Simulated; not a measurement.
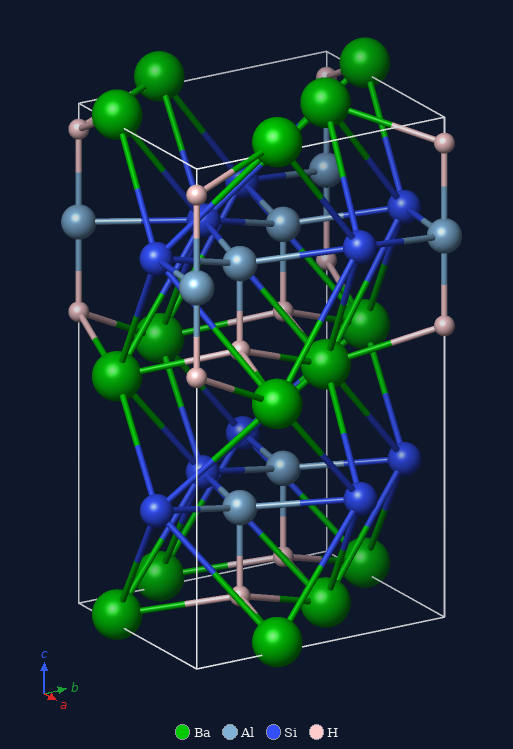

Shown here is a ball-and-stick view of the crystal, taken slightly off an axis. The frame is the conventional unit cell; atoms at its boundary are shown with their periodic copies.

The composition is Ba6Al5Si6H6.

> What are the neighbours of H?

Each H has three Ba and one Al in a distorted tetrahedral arrangement.

> Is the bonded network molecular, chain-like, layered or three-dimensional?

With all bonds counted the structure is a three-dimensional framework. Leaving out the bonds to Ba, what remains is Al3Si3H4 and Al2Si3H2 layers parallel to (001).

Source of the structure: a structure listed in the Materials Project. Later steps of the study changed the cell or its atoms. It was set up as input for a calculation with the program.

The PBEsol path search behind this (23 atoms in its input) lasted 3.3 min of wall time on 4 threads (processor not recorded). The program was a development build.
